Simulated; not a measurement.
## Single-point calculation of Ti (part 1 of 2)

Ti (slab, 12 atoms in the cell), computed with DFT PBEsol, scalar-relativistic, plane waves, PAW, no spin polarisation.

The structure derives from a Materials Project entry. It belongs to a series of runs on one base structure; here: (0 0 1) slab cut from the bulk. Figures and captions count atoms from 1; the log counts them from 0 in places.

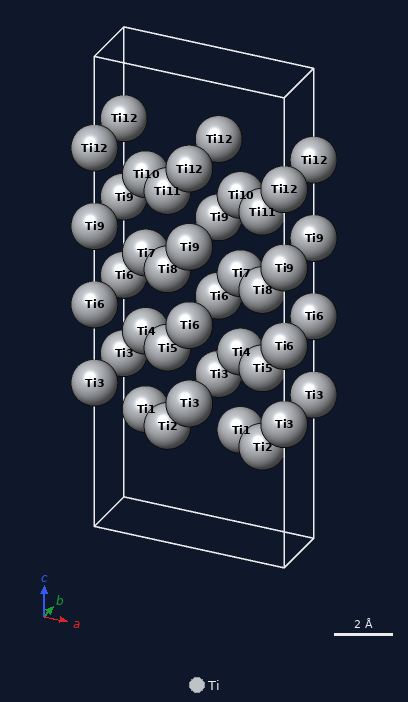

Figure 1. The input geometry (spheres-only view of the 2 × 1 repeat of the cell, with the vacuum cut short, seen slightly off an axis; atoms are numbered from 1 in the order of the input).

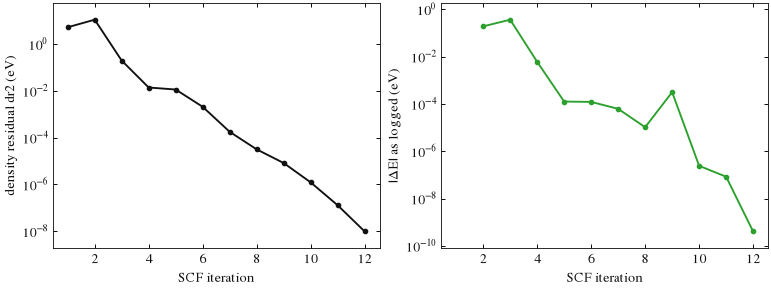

Figure 2. Convergence of the self-consistent field: density residual dr2 and size of the energy change against the SCF iteration. The residual comes down, with one marked jump up, by a factor of about 2, at step 2.

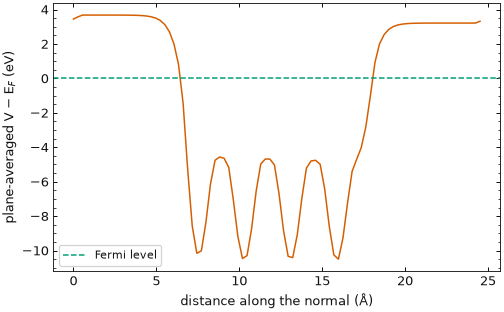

Figure 3. Plane average of the electrostatic potential energy of an electron across the cell, from the Fermi level. The vacuum level lies 3.21 eV above the Fermi level on the upper side and 3.68 eV on the lower.

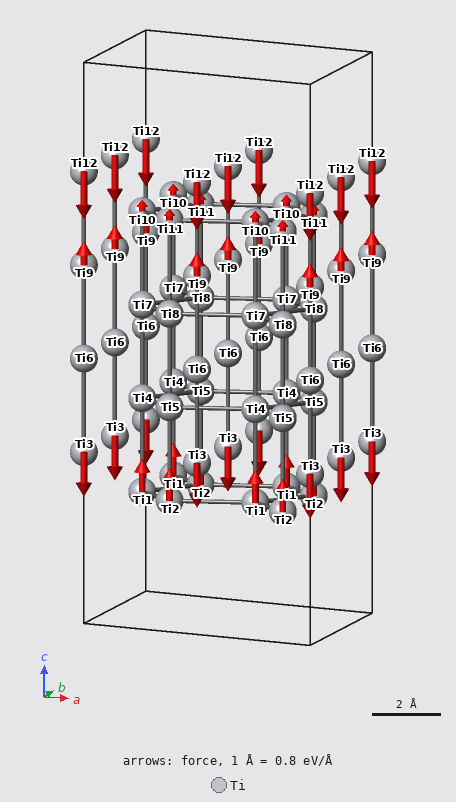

Figure 4. Forces on the atoms as red arrows (ball-and-stick view of the 2 × 2 repeat of the cell, with the vacuum cut short, seen slightly off an axis; atoms are numbered from 1 in the order of the input); the smallest are left out. The largest act on Ti12 (1.14 eV/Å); Ti3 (1.07 eV/Å); Ti1, Ti2 (0.80 eV/Å); Ti9 (0.58 eV/Å). The geometry is not a stationary point of this energy.

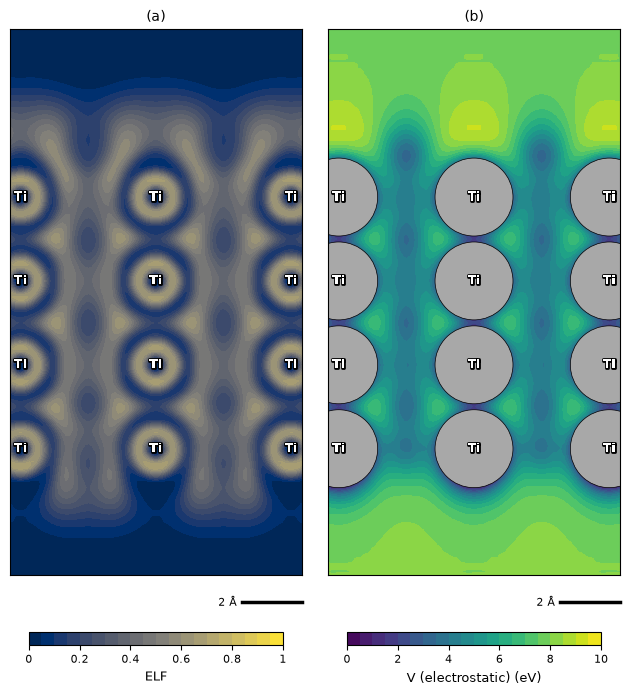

Figure 5. (a) ELF; (b) electrostatic potential energy of an electron on the (010) plane of the calculation cell, a cut from vacuum to vacuum. Grey discs, where drawn, cover atomic cores. Atoms in the plane: Ti. Ti–Ti (2.80 Å): the ELF is about 0.20 at the midpoint (no localised pair between them). The strong features right at Ti lie inside the PAW spheres (semicore, d or f shells) and say nothing about bonding. The fields are those of the smooth PAW valence density.

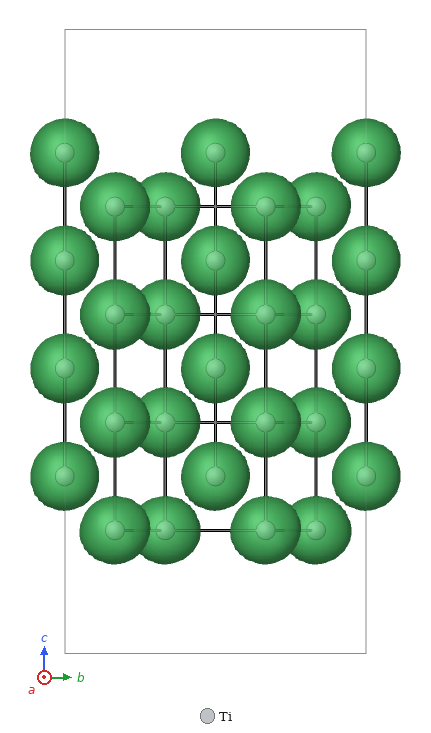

Figure 6. Isosurface of the valence electron density at 0.6 e/Å³ (green), seen along the a axis. Sticks mark near contacts. At this value the density breaks into separate islands; it holds about 75 % of the electrons treated as valence (semicore included). It is pinched off along the Ti–Ti (2.61 Å) and Ti–Ti (2.80 Å) contacts. On the grid the lowest density along these lines, outside the cores, is 0.25 e/Å³ (Ti–Ti, 2.61 Å) and 0.2 e/Å³ (Ti–Ti, 2.80 Å).

The input and output of the run follow.

Input:
```yaml
crystal:
  lattice:
    - [4.5152900523, 0.0, 0.0]
    - [-2.2576450261, 3.9103558907, 0.0]
    - [0.0, 0.0, 24.7957777699]
  atoms:
    - { symbol: Ti, position: [0.3333333333, 0.6666666667, 0.3024708509] }
    - { symbol: Ti, position: [0.6666666667, 0.3333333333, 0.3024708509] }
    - { symbol: Ti, position: [0.0, 0.0, 0.3589077506] }
    - { symbol: Ti, position: [0.3333333333, 0.6666666667, 0.4153446504] }
    - { symbol: Ti, position: [0.6666666667, 0.3333333333, 0.4153446504] }
    - { symbol: Ti, position: [0.0, 0.0, 0.4717815501] }
    - { symbol: Ti, position: [0.3333333333, 0.6666666667, 0.5282184499] }
    - { symbol: Ti, position: [0.6666666667, 0.3333333333, 0.5282184499] }
    - { symbol: Ti, position: [0.0, 0.0, 0.5846553496] }
    - { symbol: Ti, position: [0.3333333333, 0.6666666667, 0.6410922494] }
    - { symbol: Ti, position: [0.6666666667, 0.3333333333, 0.6410922494] }
    - { symbol: Ti, position: [0.0, 0.0, 0.6975291491] }
basis:
  ecutwfc: 420
kpoints:
  mp_grid: { grid: [9, 9, 1] }
hamiltonian:
  xc: pbesol
scf:
  occupations: { method: gaussian, width: 0.1 }
output:
  forces: true
  stress: true
  eigenvalues: true
  write_density: true
  write_potential: true
  elf: true
  volumetric_format: npy
efield:
  axis: 3
  dipole_correction: true
  ramp_width: 0.04
```

Launch command:
```bash
dft run input.yaml --threads 1 --pin off --max-ram 2560MiB --backend cpu --events-out ev --progress --plain --runs-dir out
```

Output:
```
Engine: dft, x86_64-unknown-linux-gnu
Pseudopotentials: kind: paw
Pseudopotential: Ti, paw, valence charge 12, recommended cutoff 420 eV (normal), Ti.paw
Functional definition: PBEsol
  exchange = pbesol_x
  correlation = pbesol_c
Crystal: 12 atoms, lattice volume = 437.804 Å³
Basis set: ecut = 420 eV, 8537 PW (Γ), exchange–correlation on 64×64×360 points (8 copies of the dense FFT grid, shifted against one another)
Bands: 87, of which v1, the nominal top of the filled ones, is band 72 counted from 1 (71 counted from 0)
Symmetry: 12 space group operations
Space group: P6mm (ITA 183), of the structure as read, at distance tolerance 7.6e-5 Å
k-points: 12 of 81
Non-local potential: Ti, projectors of the file, l = 0: 3, l = 1: 2, l = 2: 3, l = 3: 1
PAW form: soft (Blöchl's): semilocal exchange-correlation on the pseudo side does not see the compensation charge
PAW frozen core: Ti, regenerated for the run's functional, and the local potential with it (the file was generated under x = pbe(κ = 0.804, μ = 0.2195149727645171), c = pbe(β = 0.06672455060314922))
PAW one-centre angular grid: Ti, 590 points (default); XC on 64 Gauss nodes
Initial density: superposition of atomic densities (neutral atoms: chi_scale 0, normalization atom), corrected by the library's trained network
Initial wavefunctions: pseudopotential atomic-orbital guess
Functional: x = pbesol(κ = 0.804, μ = 0.12345679012345678), c = pbesol(β = 0.046)
```

Run time: the PBEsol single point behind this (12 atoms in its input) took 25 s of wall time on one thread of AMD EPYC 9R45 (Zen 5), with a peak memory of 0.86 GiB. The host was shared with other jobs. The program was a development build.
